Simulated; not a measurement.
System: Pd.

Space group P6_3/mmc; the calculation finds a residual pressure of about −10 GPa at this fixed cell; spin-polarised. Net moment 0.8 μB in the 2-atom cell of the calculation; not all magnetic orders were tried. This isn't the usual form at ambient conditions. The cell comes from a database of computed structures, not from a measurement.

```
Pd
1.0
     2.78367    0.00000    0.00000
    -1.39183    2.41072    0.00000
     0.00000    0.00000    4.62889
Pd
2
Direct
  0.66667 0.33333 0.75000
  0.33333 0.66667 0.25000
```

Theory: DFT PBEsol, scalar-relativistic, plane waves, PAW.

Which states lie at the band edges, or at the Fermi level if it is a metal?

Answer. The calculation finds no gap at the Fermi level.
The states at the Fermi level: Pd 4d (over 95 %) by Löwdin projection on a minimal orbital set.

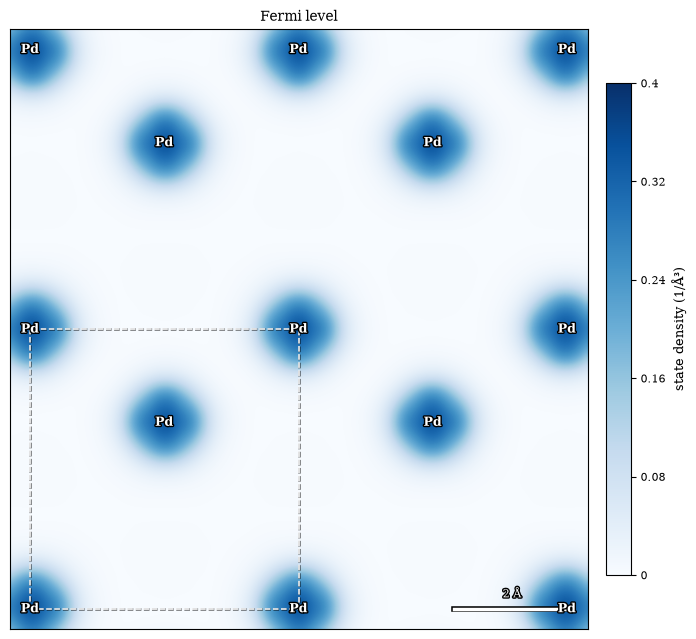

Computed densities of these states (window −0.25 to +0.25 eV about the Fermi level) on the (110) plane of the conventional cell.

The plotted fields are those of the smooth pseudo-waves, so they aren't physical inside the PAW spheres.

Time and hardware: of two timed runs behind this (inputs of 2 atoms), the shorter took 8 s of wall time and the longer 18 s, on 2 threads of Arm Neoverse N1. Launch command: `dft run input.yaml --threads 2 --pin off --max-ram 4096MiB --backend cpu --events-out ev --progress --plain --runs-dir out`. The hosts were shared with other jobs. The program was a development build.
